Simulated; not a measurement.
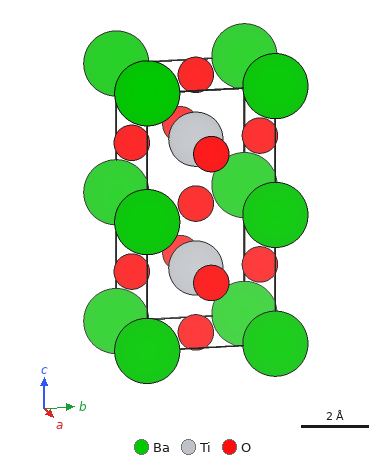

The figure gives a spheres-only picture of the atoms, viewed slightly off an axis. The wireframe shows the simulation cell.

```yaml
crystal:
  lattice:
    - [3.96406, 0.00000, 0.00000]
    - [0.00000, 3.96406, 0.00000]
    - [0.00000, 0.00000, 7.96420]
  atoms:
    - { symbol: Ba, position: [0.00000, 0.00000, 0.00000] }
    - { symbol: Ba, position: [0.00000, 0.00000, 0.50000] }
    - { symbol: Ti, position: [0.50000, 0.50000, 0.25000] }
    - { symbol: Ti, position: [0.50000, 0.50000, 0.75000] }
    - { symbol: O, position: [0.50000, 0.50000, 0.00000] }
    - { symbol: O, position: [0.50000, 0.50000, 0.50000] }
    - { symbol: O, position: [0.50000, 0.00000, 0.25000] }
    - { symbol: O, position: [0.50000, 0.00000, 0.75000] }
    - { symbol: O, position: [0.00000, 0.50000, 0.25000] }
    - { symbol: O, position: [0.00000, 0.50000, 0.75000] }
```

Computed with DFT, PAW plane waves, r2SCAN. Settings: wavefunction cutoff 500 eV, k-point mesh 7×7×4, Fermi-Dirac smearing of 0.1 eV, no spin polarisation.

Q: How are the electrons shared out in a Bader analysis?

A: Ba +1.57 e; Ti +2.32 e; O -1.30 e.

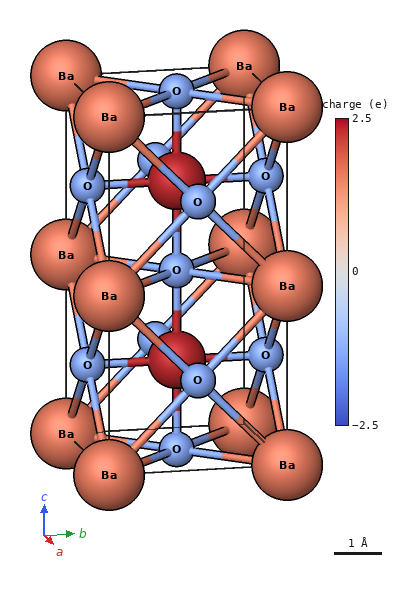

The atoms coloured by those charges.

What is drawn is a structure as deposited in the Crystallography Open Database, scaled to 97.3 % of the listed volume; it hasn't been relaxed. A calculation with the program used it as input.

Run time: the run behind this (10 atoms in its input) took 2 min of wall time on one thread (processor not recorded). The program was a development build.
